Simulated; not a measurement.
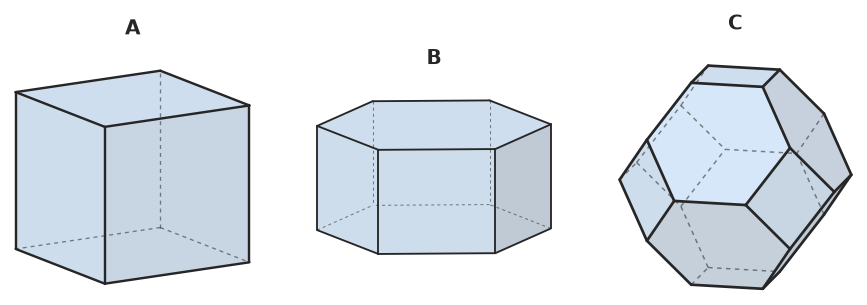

First Brillouin zones computed for the structures below (computed or model cells, partly hypothetical), each scaled to its frame and seen from the same direction (third Cartesian axis up).

**Match each zone to its crystal.**
1. YSe, Fm-3m, No. 225, a = 5.75 Å, b = 5.75 Å, c = 5.75 Å, α = 90.00°, β = 90.00°, γ = 90.00°
2. Ag, P6_3/mmc (No. 194), a = 2.93 Å, b = 2.93 Å, c = 4.79 Å, α = 90.00°, β = 90.00°, γ = 120.00°
3. LiMg, P4/mmm (No. 123), a = 3.38 Å, b = 3.38 Å, c = 3.55 Å, α = 90.00°, β = 90.00°, γ = 90.00°

A is 3 (primitive tetragonal, a parallelepiped); B is 2 (primitive hexagonal, a hexagonal prism); C is 1 (face-centred cubic, a truncated octahedron).

Run times: 3 timed runs behind this needed 5 to 14 s of wall time each, on one thread of Arm Neoverse V2 or Intel Xeon 6975P-C (Granite Rapids), where recorded. Some shared hosts; development build.
